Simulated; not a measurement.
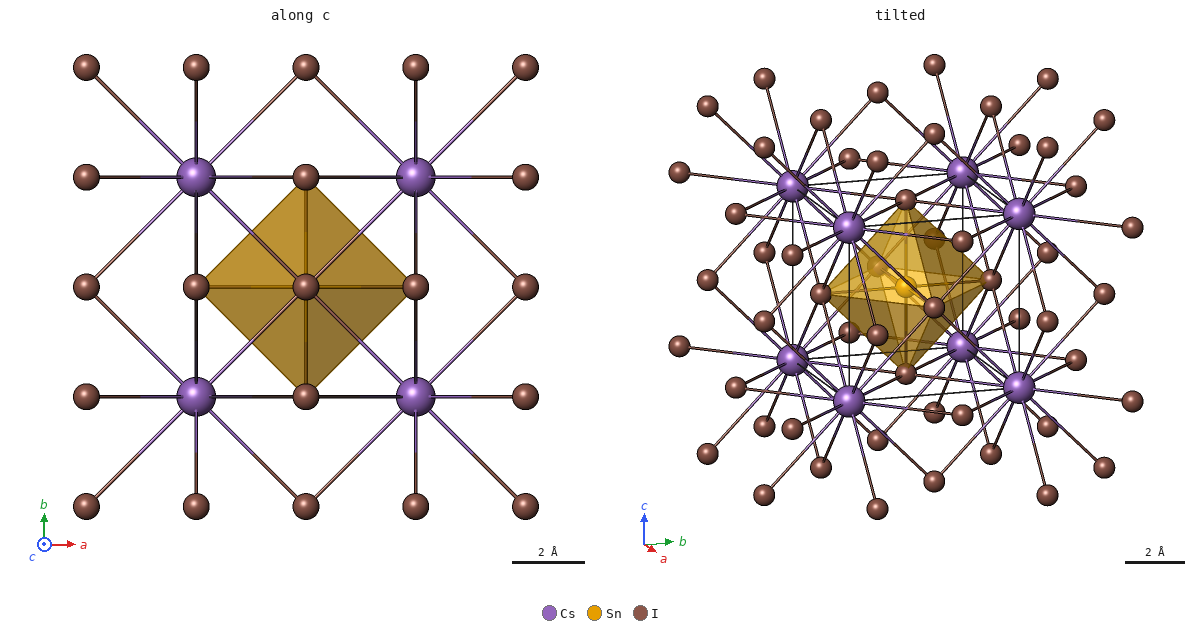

Structure drawing (polyhedral), viewed along the c axis and slightly off an axis. The conventional unit cell is outlined; an atom on or near a face, edge or corner is repeated at each equivalent position. Some neighbours outside the box are added.

CsSnI3, space group Pm-3m (No. 221), a = 6.13 Å, b = 6.13 Å, c = 6.13 Å, α = 90.00°, β = 90.00°, γ = 90.00°.

Setup: unnamed code, DFT PBEsol, scalar-relativistic, plane waves, PAW; wavefunction cutoff 420 eV, k-mesh 6×6×6, Gaussian smearing of 0.01 eV, no spin polarisation.

> Classify it as metallic or gapped, with the value.

A semiconductor at this level, with a gap of 0.11 eV.

> What is the computed pressure?

The computed pressure is 0.0 GPa, close to zero.

Its origin is a measured structure from the Crystallography Open Database. Earlier steps of the study, as a rule a relaxation of our own, may have changed the cell and positions, so they can lie some per cent off the listed ones. An electronic-structure calculation with the program was run on it.
